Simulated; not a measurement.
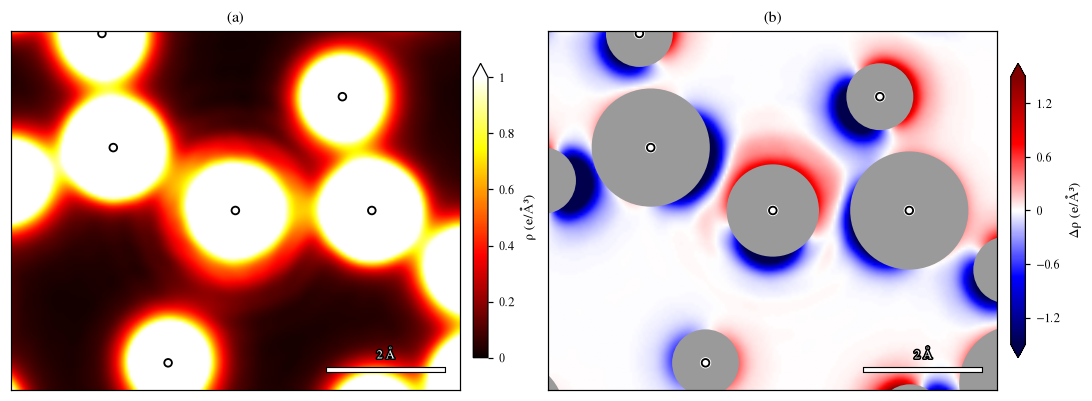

A point defect in ZrO2, in a 48-site supercell (relaxed): (a) valence pseudo-density and (b) its difference from the perfect crystal, on a plane through the defect site (centre) and two of its neighbours; periodic copies of the defect may show near the edges. Circles mark nuclei; grey discs cover the cores in (b).

Host space group Pnma; k mesh 2×2×1, Gaussian smearing of 0.05 eV; spin-polarised. The host cell comes from a database of computed structures, not from a measurement. Periodic copies of the defect are only 6.9 Å apart, so its states may overlap. The defect started at one place with small seeded moments; other sites and spin states weren't tried.

The calculation used DFT PBE, scalar-relativistic, plane waves, PAW.

**Which defect is it: interstitial H, Se on an oxygen site or an oxygen vacancy?**

Se on an oxygen site: the site holds an atom whose density differs from that of its host twins. Counted by group, the number of valence electrons is unchanged (the map also holds any semicore shells that the PAW files keep).

Run times: 2.3 min (neutral defect) and 9.1 s (perfect supercell), on 4 threads of Arm Neoverse V2, with other jobs on the host.
